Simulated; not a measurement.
System: ZrSiO4, space group I4_1/amd (No. 141), 12 atoms in the primitive cell. The cell is scaled at fixed shape and fractional positions. At 10.88 Å³/atom, a = 6.607 Å, c = 5.982 Å (tetragonal axes). Method: PBE, built-in PAW, no spin polarisation, no spin-orbit coupling, 6×6×6 k mesh, 420 eV cutoff.

At 10.88 Å³/atom the lowest conduction levels at the points plotted lie 4.78 eV (X), 4.92 eV (N), 4.97 eV (Γ) and 5.49 eV (M) above the valence top at Γ.

How does each level move from 10.23 Å³/atom to 11.53 Å³/atom?

Answer. X falls by 0.60 eV, N falls by 0.67 eV, Γ falls by 0.71 eV and M falls by 0.80 eV. Straight lines against ln V have slopes of −5.0 eV at X, −5.6 eV at N, −5.9 eV at Γ and −6.7 eV at M.

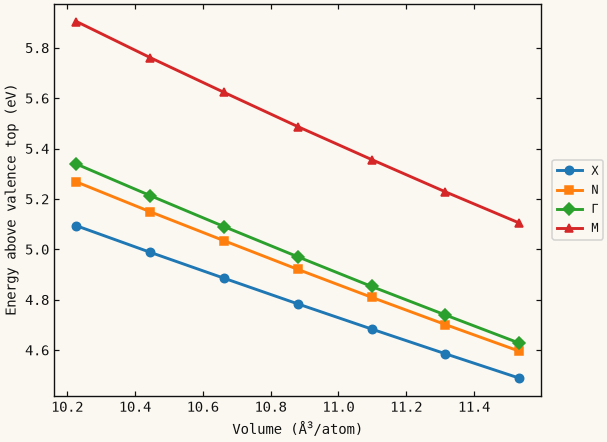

Lowest conduction level at each named k point, counted from the valence-band top at Γ. In reduced coordinates of the cell that was run, X is (0, 0, 0.5), N is (0, 0.5, 0) and M is (−0.5, 0.5, 0.5).

| volume | X (eV) | N (eV) | Γ (eV) | M (eV) |
| --- | --- | --- | --- | --- |
| 10.23 Å³/atom | 5.09 | 5.27 | 5.34 | 5.90 |
| 10.45 Å³/atom | 4.99 | 5.15 | 5.21 | 5.76 |
| 10.66 Å³/atom | 4.89 | 5.03 | 5.09 | 5.62 |
| 10.88 Å³/atom | 4.78 | 4.92 | 4.97 | 5.49 |
| 11.10 Å³/atom | 4.68 | 4.81 | 4.85 | 5.36 |
| 11.32 Å³/atom | 4.59 | 4.70 | 4.74 | 5.23 |
| 11.53 Å³/atom | 4.49 | 4.60 | 4.63 | 5.10 |

The smallest gap over all k points computed is 5.06, 4.95, 4.84, 4.74, 4.64, 4.54 and 4.44 eV in turn; it lies up to 0.05 eV under the lowest value plotted. LDA, GGA and most meta-GGA functionals understate gaps.

Cost: 7 timed runs behind this (PBE single point; inputs of 12 atoms) needed 3 to 4.7 s of wall time each (median 3.2 s), on 4 threads of Arm Neoverse V1. Launch command: `dft run input.yaml --threads 4 --pin off --max-ram 10240MiB --backend cpu --events-out ev --progress --plain --runs-dir out`. The hosts were shared, so the times are rough. The program was a development build.
